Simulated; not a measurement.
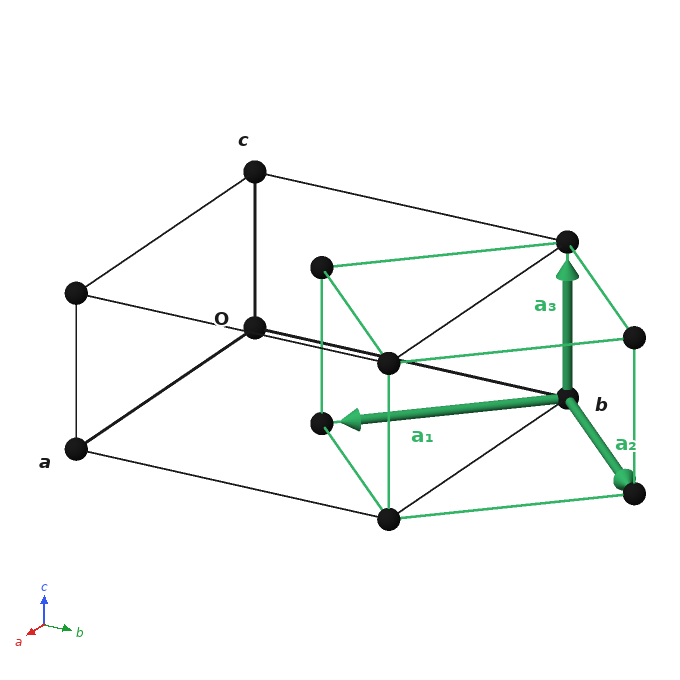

For TaAlO4, the end point of a relaxation at fixed volume with the program, DFT PBE, scalar-relativistic, plane waves, PAW: the conventional cell (thin) and a primitive cell (coloured, vectors a₁, a₂, a₃, drawn from the corner at b), with the lattice points alone. Geometry calculated from the standardised cell; symmetry tolerance 0.002 Å.

a = 6.178 Å, b = 6.213 Å, c = 2.920 Å, α = 90.00°, β = 90.00°, γ = 90.00°.

Q: What is the centring, and how are the primitive vectors built?

A: C, C-centred orthorhombic, with lattice points at (0, 0, 0), (1/2, 1/2, 0). a₁ = 1/2 a − 1/2 b; a₂ = 1/2 a + 1/2 b; a₃ = c.

Q: Give the primitive cell's size and content.

A: Edges 4.381, 4.381, 2.920 Å; angles 90.00°, 90.00°, 90.32°; volume 56.04 Å³, 1/2 of the conventional cell; 6 of its 12 atoms.

Timing: the PBE fixed-volume relaxation behind this (6 atoms in its input) needed 37 s of wall time on one thread (processor not recorded). The program was a development build.
